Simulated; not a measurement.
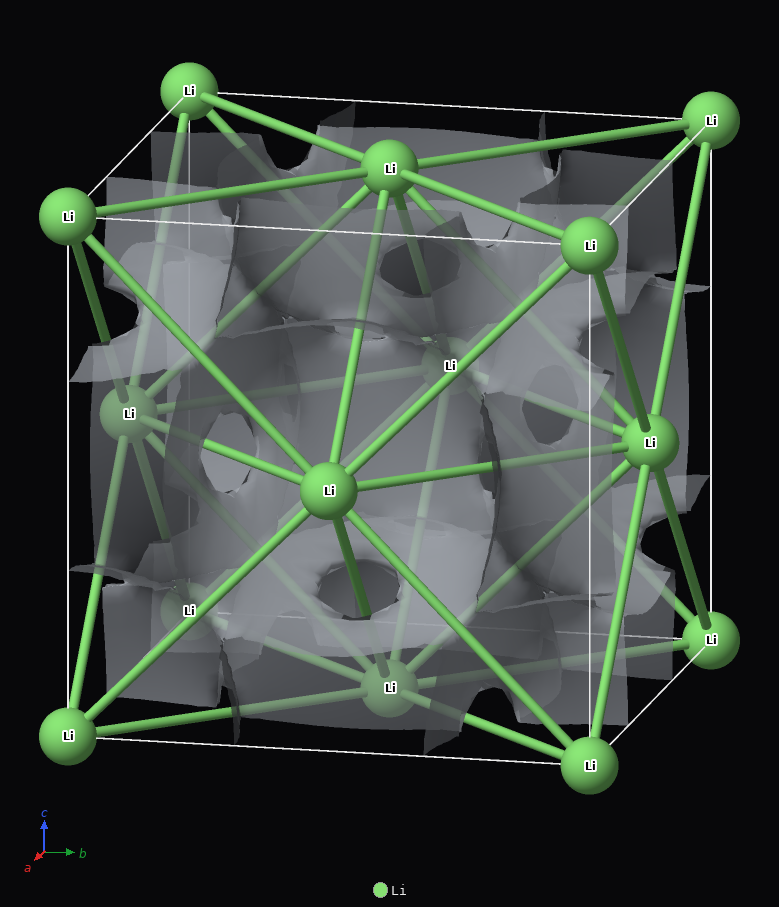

Figure 1: Li. Isosurface of the electron localisation function at 0.55 (grey), seen slightly off an axis. Core shells and regions of very low density are left out. Sticks mark near contacts.

Space group Fm-3m; computed without spin polarisation.

Theory: DFT PBE+D3(BJ), scalar-relativistic, plane waves, PAW.

In a PAW calculation such maps are meaningful between the atoms, not at the nuclei.

> Identify the bonds, lone pairs and shells in this picture.

The ELF exceeds this value in one network that runs through the whole crystal, counted in one cell of 4 atoms. Any copies at cell faces, edges or corners count once. There are no localised bonds or lone pairs at this value.

Values along some short contacts:
Li–Li (2.95 Å): the ELF reaches about 0.50 near the midpoint.

A run of the PBE+D3(BJ) cell relaxation behind this took 7.2 s on one thread of Arm Neoverse V1. The host was shared with other jobs. The program was a development build.
